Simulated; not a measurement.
System: AgB₂, space group P6/mmm (No. 191).

Starting cell:
```
CELL_PARAMETERS angstrom
3.00000 0.00000 0.00000
-1.50000 2.59808 0.00000
0.00000 0.00000 3.24000
ATOMIC_POSITIONS crystal
Ag 0.00000 0.00000 0.00000
B 0.33333 0.66667 0.50000
B 0.66667 0.33333 0.50000
```

Input of one of the runs behind the figure:
```
crystal:
  lattice:
    - [3.0000016405, 0.0, 0.0]
    - [-1.5000008203, 2.5980776321, 0.0]
    - [0.0, 0.0, 3.24]
  atoms:
    - { symbol: Ag, position: [0.0, 0.0, 0.0] }
    - { symbol: B, position: [0.3333333333, 0.6666666667, 0.5] }
    - { symbol: B, position: [0.6666666667, 0.3333333333, 0.5] }
kpoints:
  mp_grid: { grid: [16, 16, 13] }
  band_path:
    path:
      - [0.0, 0.0, 0.0]
      - [0.5, 0.0, 0.0]
      - [0.3333333333, 0.3333333333, 0.0]
      - [0.0, 0.0, 0.0]
      - [0.0, 0.0, 0.5]
      - [0.5, 0.0, 0.5]
      - [0.3333333333, 0.3333333333, 0.5]
      - [0.0, 0.0, 0.5]
      - [0.5, 0.0, 0.5]
    npoints: 8
scf:
  occupations: { method: fermi_dirac, width: 0.05 }
hamiltonian:
  xc: pbesol
  pseudopotentials: { kind: all_electron, datasets: crystal }
output:
  forces: true
  stress: true
  eigenvalues: true
  efg: { contact_densities: true }
```

Command:
```bash
dft run input.yaml --threads 1 --pin off --max-ram 4096MiB --backend cpu --events-out ev --progress --plain --runs-dir out
```

Calculation: periodic Kohn-Sham DFT of a crystal at fixed atoms, scaled to the stated factor times the given cell; pressure positive in compression. Level: PBEsol.

```tsv
setting	value
method	all-electron PAW
relativity	scalar
k mesh	16×16×13
occupations	Fermi–Dirac
smearing width	0.05 eV
nucleus	Gaussian
```

V(given) is 8.42 Å³/atom.

What does the calculation give for the pressure and largest field gradient Vzz against V/V(given)? The V/V(given) takes the values 0.94, 0.98, 1.00, 1.01, 1.04.

The pressure falls from 72.2 GPa at V/V(given) 0.94 to 33.4 GPa at 1.04. The largest field gradient Vzz rises from −7.633 1e21 V/m² at V/V(given) 0.94 to −6.971 1e21 V/m² at 1.04.

```
V/V(given)  pressure (GPa)  largest field gradient Vzz (1e21 V/m²)
      0.94            72.2                                  -7.633
      0.98            54.5                                  -7.360
      1.00            46.8                                  -7.227
      1.01            43.2                                  -7.161
      1.04            33.4                                  -6.971
```

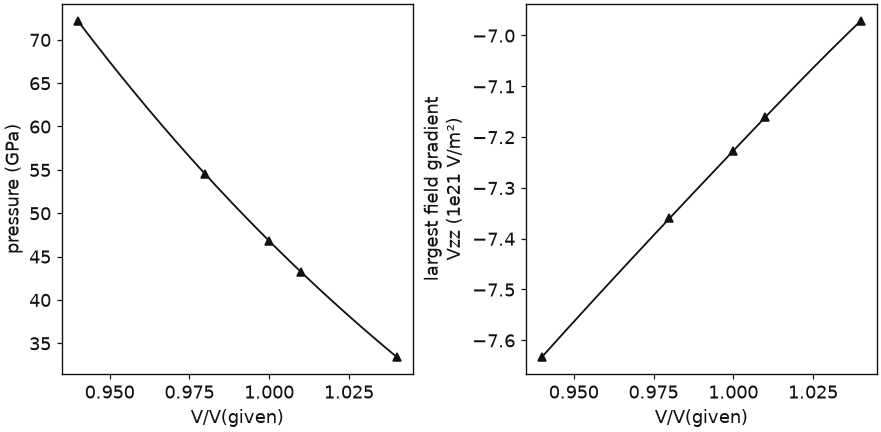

Caveats: field gradient without spin-orbit coupling on heavy atoms; no gap: field gradients move with the k mesh; the volumes run don't bracket the minimum of the energy, so any equilibrium value is extrapolated; the atomic fractions, and in a volume scan the shape, are frozen while scaling, which makes layered, chain and framework solids too stiff.

Timing: 5 timed runs behind this (inputs of 3 atoms) took 19 to 27 s of wall time each (median 21 s), on one thread of Arm Neoverse V1. The hosts were shared, and the program was a development build.
